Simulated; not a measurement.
# NiSe: density-of-states calculation (part 1 of 3)

- system: NiSe (P6₃/mmc, 4 atoms in the cell)
- method: DFT wPBEh, scalar-relativistic, plane waves, PAW, spin-polarised (unnamed code)

The structure derives from an entry of the Crystallography Open Database. Figures and captions count atoms from 1; the log counts them from 0 in places.

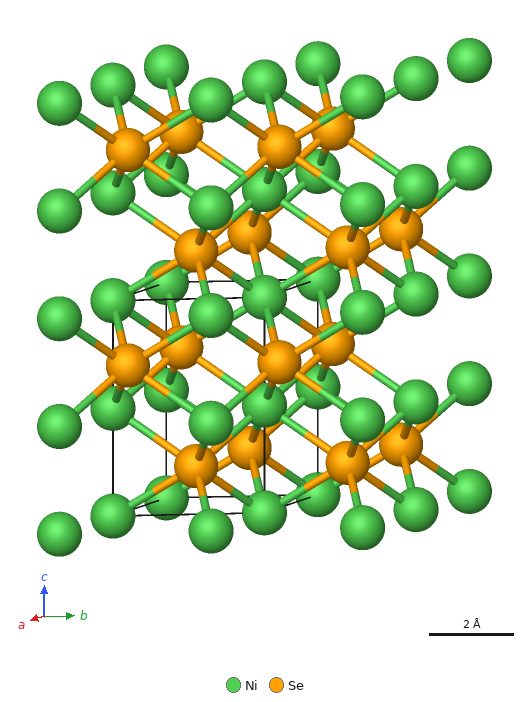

The structure as given in the input (ball-and-stick view of the cell of the calculation, repeated 2 × 2 × 2, seen slightly off an axis). An atom can appear more than once, as a periodic image.

Key numbers

```tsv
quantity	value
outcome	converged
space group (tolerance 0.01 Å)	P6₃/mmc (194)
electrons treated	68
free energy	−22618.3003 eV
Fermi energy	14.146 eV
gap on the k-point mesh	none (metallic)
net moment of the cell	3.91 μB
integrated absolute moment	3.94 μB
pressure	12.80 GPa
largest force (length of the vector)	under 0.001 eV/Å
hardware	4 threads of Arm Neoverse V2, 24 GiB of memory available, shared host
wall time	2.2 min (CPU time 8.1 min)
peak memory	2 GiB
```

Notes

The program warns: no lower state was ruled out; the exchange loop's threshold is looser than advised for the stress; the SCF threshold is looser than advised for the printed stress.

The input
```yaml
crystal:
  lattice:
    - [3.7040404815, 0.0, 0.0]
    - [-1.8520202408, 3.2077931536, 0.0]
    - [0.0, 0.0, 5.2333082964]
  atoms:
    - { symbol: Ni, position: [0.0, 0.0, 0.0], spin: 2.0 }
    - { symbol: Ni, position: [0.0, 0.0, 0.5], spin: 2.0 }
    - { symbol: Se, position: [0.3333333333, 0.6666666667, 0.25] }
    - { symbol: Se, position: [0.6666666667, 0.3333333333, 0.75] }
basis:
  ecutwfc: 420
  ecutrho_ratio: 4
kpoints:
  mp_grid: { grid: [6, 6, 4] }
hamiltonian:
  xc: wpbeh
scf:
  occupations: { method: gaussian, width: 0.05 }
  n_extra_bands: 14
output:
  forces: true
  stress: true
  eigenvalues: true
  populations: true
  dos: { projected: true, de: 0.02 }
  write_density: true
  write_potential: true
  elf: true
  volumetric_format: npy
magnetization:
  spin_polarized: true
```

Launched with:
```bash
dft run input.yaml --threads 4 --pin off --max-ram 8192MiB --backend cpu --events-out ev --progress --plain --runs-dir out
```

What the program printed
```
Warning: output.stress: scf.convergence.dr2_threshold = 1e-7 eV (the SCF's general default) is looser than the 4e-10 eV advised for a printed stress (1e-10 eV for each atom of the cell: 4). What an SCF threshold leaves in a stress goes as its square root, and in the free energy as the threshold itself, and one threshold admits the most on a small cell: of the crystals measured, under no hybrid functional and no lock of the moments, on runs that ended without the residual-converged pass, on stresses that held no estimate of that error, the worst erred by over 100 MPa in a component at 1e-7 eV an atom and by under 5 at 1e-10. Set scf.convergence.dr2_threshold to 4e-10 eV or tighter. The threshold is an SCF's pass mark: one that does not reach it within its budget of iterations ends unconverged, or closes short of it on a stop that the run arms, and scf.convergence.dr2_threshold's page says what that costs each kind of run
Warning: output.stress: scf.exx.energy_threshold = 1e-6 eV is looser than the 4e-8 eV advised for a stress under a hybrid functional (1e-8 eV for each atom of the cell: 4). Every SCF of the exchange loop can meet its threshold on dr2 while the loop round them stops early: no threshold on dr2 bounds what that leaves in the stress. Set scf.exx.energy_threshold to 4e-8 eV or tighter. The threshold is the loop's pass mark: a loop that does not reach it within its budget of cycles ends unconverged, and scf.exx.energy_threshold's page has the law
scf.n_extra_bands = 14 over 34 filled bands (N_el = 68.0): the run solves 48 bands
Engine: dft, aarch64-unknown-linux-gnu
Pseudopotentials: kind: paw
Pseudopotential: Ni, paw, valence charge 18, recommended cutoff 420 eV (normal), Ni.paw
Pseudopotential: Se, paw, valence charge 16, recommended cutoff 420 eV (normal), Se.paw
Functional definition: wPBEh
  parameter a = 0.25
  parameter omega = 0.11/bohr
  exchange = wpbe_x - a*pbe_x_sr(omega) + a*exact_x_sr(omega)
  correlation = pbe_c
Crystal: 4 atoms, lattice volume = 62.181 Å³
Basis set: ecut = 420 eV, 1241 PW (Γ), exchange–correlation on 50×50×72 points (8 copies of the dense FFT grid, shifted against one another)
Bands: 48, of which v1, the nominal top of the filled ones, is band 34 counted from 1 (33 counted from 0)
Symmetry: 24 space group operations
Space group: P63/mmc (ITA 194), of the structure as read, at distance tolerance 4.0e-5 Å
Magnetic group: BNS 194.263 (UNI 1493), of the structure as read, at distance tolerance 4.0e-5 Å
k-points: 21 of 144
Non-local potential: Ni, projectors of the file, l = 0: 3, l = 1: 2, l = 2: 3, l = 3: 1
Non-local potential: Se, projectors of the file, l = 0: 2, l = 1: 2, l = 2: 3, l = 3: 1
PAW form: soft (Blöchl's): semilocal exchange-correlation on the pseudo side does not see the compensation charge
PAW frozen core: Ni, regenerated for the run's functional, and the local potential with it (the file was generated under x = pbe(κ = 0.804, μ = 0.2195149727645171), c = pbe(β = 0.06672455060314922))
PAW frozen core: Se, regenerated for the run's functional, and the local potential with it (the file was generated under x = pbe(κ = 0.804, μ = 0.2195149727645171), c = pbe(β = 0.06672455060314922))
PAW one-centre angular grid: Ni, 590 points (default); XC on 96 Gauss nodes
PAW one-centre angular grid: Se, 590 points (default); XC on 64 Gauss nodes
Initial density: superposition of atomic densities (chi_scale 0.1, normalization cell)
Starting moments: Σ|m| = 4 μB on 2 of 4 sites
Initial wavefunctions: pseudopotential atomic-orbital guess
Functional: x = wpbeh, c = pbe(β = 0.06672455060314922), warm-up for x = wpbeh + 0.25 (exact − pbe) at short range (hse, ω = 0.20786987370883472 Å⁻¹), c = pbe(β = 0.06672455060314922); HSE06 as its authors and Libxc compose it (pw.x's `hse`: `xc: hse06`)
iter 1 solved again at ethr=2.14e-2 eV; its pass at ethr=1.00e-1 eV (dr2=1.45e1 eV) is discarded
SCF iter   1: F=—  HF=-22619.584381 eV  |F-HF|=—  |Δ(HF+E_count)|=         —  Δρ=2.04e-1 (↑4.87e-2 ↓2.04e-1)  dr2=1.47e1  dr2_m=8.64e0  M=0.929 μB ∫|m|=0.962 μB  β_m=0.30  ethr=2.14e-2  ⟨swp⟩=2.5  Hψ=10045  notcnv=0
preconditioner: auto → Kerker (q_TF=auto, 2.769 Å⁻¹)  [metal: Δε(μ)=0.050 eV  Ē_g=13.411 eV  σ=0.050 eV  W_gap=0.49  n_scr=22 (ndim 8)  ℏωp=26.6 eV  f_vac=0.000  D(μ)=1.65/eV (n_scr^D=8)]
spin=Collinear: Kerker preconditioning applied to the charge; magnetization (m = ρ↑ − ρ↓) channel mixes plain (no charge-response kernel on spin).
iter 2 solved again at ethr=7.67e-4 eV; its pass at ethr=2.14e-2 eV (dr2=5.22e-1 eV) is discarded
SCF iter   2: F=—  HF=-22618.642224 eV  |F-HF|=—  |Δ(HF+E_count)|=   9.42e-1  Δρ=8.41e-2 (↑8.41e-2 ↓6.43e-2)  dr2=5.33e-1  dr2_m=2.95e0  M=1.173 μB ∫|m|=1.228 μB  β_m=0.30  ethr=7.67e-4  ⟨swp⟩=3.6  Hψ=8560  notcnv=0  defer=16
SCF iter   3: F=—  HF=-22618.652173 eV  |F-HF|=—  |Δ(HF+E_count)|=   9.95e-3  Δρ=7.50e-2 (↑5.32e-2 ↓7.50e-2)  dr2=9.26e-1  dr2_m=2.26e0  M=0.901 μB ∫|m|=0.956 μB  β_m=0.30  ethr=7.67e-4  ⟨swp⟩=3.2  Hψ=4726  notcnv=0  defer=10
SCF iter   4: F=—  HF=-22618.621208 eV  |F-HF|=—  |Δ(HF+E_count)|=   3.10e-2  Δρ=5.84e-2 (↑5.84e-2 ↓2.27e-2)  dr2=7.84e-1  dr2_m=9.00e-1  M=1.018 μB ∫|m|=1.064 μB  β_m=0.30  ethr=7.67e-4  ⟨swp⟩=4.1  Hψ=5298  notcnv=0  defer=6
SCF iter   5: F=—  HF=-22618.633334 eV  |F-HF|=—  |Δ(HF+E_count)|=   1.21e-2  Δρ=4.37e-2 (↑4.37e-2 ↓3.49e-2)  dr2=5.86e-2  dr2_m=8.74e-1  M=0.746 μB ∫|m|=0.816 μB  β_m=0.30  ethr=7.67e-4  ⟨swp⟩=2.5  Hψ=4072  notcnv=0
SCF iter   6: F=—  HF=-22618.698956 eV  |F-HF|=—  |Δ(HF+E_count)|=   6.56e-2  Δρ=3.76e-2 (↑3.76e-2 ↓2.93e-2)  dr2=4.90e-2  dr2_m=6.35e-1  M=0.615 μB ∫|m|=0.696 μB  β_m=0.30  ethr=8.62e-5  ⟨swp⟩=3.2  Hψ=4538  notcnv=0  defer=5
SCF iter   7: F=—  HF=-22618.730991 eV  |F-HF|=—  |Δ(HF+E_count)|=   3.20e-2  Δρ=3.20e-2 (↑2.52e-2 ↓3.20e-2)  dr2=2.39e-2  dr2_m=4.66e-1  M=0.523 μB ∫|m|=0.588 μB  β_m=0.30  ethr=7.20e-5  ⟨swp⟩=3.0  Hψ=4394  notcnv=0  defer=4
Mixer restart at iter 7: flushing history
spin-set hold released at iteration 7 (site moments contracting): the magnetisation degrees of freedom join the quasi-Newton model from the next iteration; the mixer history was flushed
SCF iter   8: F=—  HF=-22618.759707 eV  |F-HF|=—  |Δ(HF+E_count)|=   2.87e-2  Δρ=2.26e-2 (↑2.12e-2 ↓2.26e-2)  dr2=2.41e-3  dr2_m=2.73e-1  M=0.514 μB ∫|m|=0.552 μB  β_m=0.65  ethr=3.51e-5  ⟨swp⟩=2.5  Hψ=4020  notcnv=0
SCF iter   9: F=—  HF=-22618.843861 eV  |F-HF|=—  |Δ(HF+E_count)|=   8.42e-2  Δρ=1.75e-2 (↑9.98e-3 ↓1.75e-2)  dr2=3.14e-1  dr2_m=8.28e-3  M=0.472 μB ∫|m|=0.477 μB  β_m=0.46  ethr=3.54e-6  ⟨swp⟩=4.5  Hψ=5876  notcnv=0
SCF iter  10: F=—  HF=-22618.800409 eV  |F-HF|=—  |Δ(HF+E_count)|=   4.35e-2  Δρ=1.65e-3 (↑1.65e-3 ↓9.74e-4)  dr2=2.52e-4  dr2_m=9.06e-4  M=0.456 μB ∫|m|=0.461 μB  β_m=0.73  ethr=3.54e-6  ⟨swp⟩=4.2  Hψ=5973  notcnv=0
SCF iter  11: F=—  HF=-22618.801112 eV  |F-HF|=—  |Δ(HF+E_count)|=   7.03e-4  Δρ=1.04e-3 (↑1.04e-3 ↓2.88e-4)  dr2=5.28e-4  dr2_m=1.18e-4  M=0.448 μB ∫|m|=0.452 μB  β_m=0.87  ethr=3.71e-7  ⟨swp⟩=3.0  Hψ=4089  notcnv=0
SCF iter  12: F=—  HF=-22618.801295 eV  |F-HF|=—  |Δ(HF+E_count)|=   1.83e-4  Δρ=5.72e-4 (↑5.72e-4 ↓4.17e-4)  dr2=4.18e-4  dr2_m=4.59e-6  M=0.442 μB ∫|m|=0.446 μB  β_m=0.87  ethr=3.71e-7  ⟨swp⟩=3.0  Hψ=3791  notcnv=0
SCF iter  13: F=—  HF=-22618.801246 eV  |F-HF|=—  |Δ(HF+E_count)|=   4.90e-5  Δρ=7.31e-5 (↑5.81e-5 ↓7.31e-5)  dr2=3.35e-6  dr2_m=1.96e-6  M=0.439 μB ∫|m|=0.444 μB  β_m=0.79  ethr=3.71e-7  ⟨swp⟩=3.0  Hψ=3647  notcnv=0
SCF iter  14: F=—  HF=-22618.801248 eV  |F-HF|=—  |Δ(HF+E_count)|=   1.43e-6  Δρ=9.29e-5 (↑3.78e-5 ↓9.29e-5)  dr2=7.90e-6  dr2_m=7.12e-7  M=0.439 μB ∫|m|=0.443 μB  β_m=0.90  ethr=4.92e-9  ⟨swp⟩=4.0  Hψ=5089  notcnv=0
SCF iter  15: F=—  HF=-22618.801248 eV  |F-HF|=—  |Δ(HF+E_count)|=   2.94e-7  Δρ=2.39e-5 (↑1.02e-5 ↓2.39e-5)  dr2=4.70e-7  dr2_m=3.43e-8  M=0.437 μB ∫|m|=0.442 μB  β_m=0.95  ethr=4.92e-9  ⟨swp⟩=3.1  Hψ=3808  notcnv=0
SCF iter  16: F=—  HF=-22618.801248 eV  |F-HF|=—  |Δ(HF+E_count)|=   7.94e-8  Δρ=1.06e-5 (↑2.87e-6 ↓1.06e-5)  dr2=3.82e-8  dr2_m=2.23e-8  M=0.437 μB ∫|m|=0.442 μB  β_m=0.97  ethr=6.91e-10  ⟨swp⟩=2.7  Hψ=3549  notcnv=0
SCF iter  17: F=—  HF=-22618.801248 eV  |F-HF|=—  |Δ(HF+E_count)|=   1.19e-8  Δρ=2.94e-6 (↑2.94e-6 ↓1.38e-6)  dr2=3.70e-9  dr2_m=2.25e-9  M=0.437 μB ∫|m|=0.442 μB  β_m=0.99  ethr=5.62e-11  ⟨swp⟩=3.4  Hψ=3815  notcnv=0
SCF iter  18: F=—  HF=-22618.801248 eV  |F-HF|=—  |Δ(HF+E_count)|=   2.20e-9  Δρ=1.18e-6 (↑5.51e-7 ↓1.18e-6)  dr2=1.16e-9  dr2_m=8.25e-11  M=0.437 μB ∫|m|=0.442 μB  β_m=0.90  ethr=5.44e-12  ⟨swp⟩=3.3  Hψ=4356  notcnv=0
SCF iter  19: F=-22618.801248 eV  HF=-22618.801248 eV  |F-HF|=1.46e-11  |Δ(HF+E_count)|=  1.86e-10  Δρ=1.79e-7 (↑1.79e-7 ↓1.43e-7)  dr2=3.35e-11  dr2_m=5.15e-12  M=0.437 μB ∫|m|=0.442 μB  ethr=1.90e-12 (applied; sched 1.70e-12)  ⟨swp⟩=3.0  Hψ=3790  notcnv=0
SCF 1 converged in 19 iterations: F = -22618.801248 eV  dr2 = 3.35e-11
  greatest PAW one-centre occupation: 1.002 electrons in one spin orbital (limit 2), on the Ni atom at site 1 (counted from 0), in its partial waves of l = 1
Initial density: handed on by an earlier stage of this run
Starting moments: Σ|m| = 4 μB on 2 of 4 sites; this step starts from the density that it was given
Initial wavefunctions: those handed on with the density
Functional: x = wpbeh + 0.25 (exact − pbe) at short range (hse, ω = 0.20786987370883472 Å⁻¹), c = pbe(β = 0.06672455060314922); HSE06 as its authors and Libxc compose it (pw.x's `hse`: `xc: hse06`)
Exchange kernel: α = 0.2500, screened, ω = 0.2079 Å⁻¹, Wigner–Seitz truncation, v(0) = 1046.1745 eV·Å³, q-mesh 6×6×4, nearest image of the exchange supercell L = 20.93 Å, pair-density grid 15×15×24, without the augmentation charges, whose exchange is taken in its separable form by FFT convolution over the k-point mesh (sized by the pseudopotential files, 24×24×36 at the most), smooth part of the exact exchange by density-matrix convolution
Frozen-core exchange: fock
iter 1 solved again at ethr=1.94e-3 eV; its pass at ethr=1.00e-1 eV (dr2=1.32e0 eV) is discarded
```
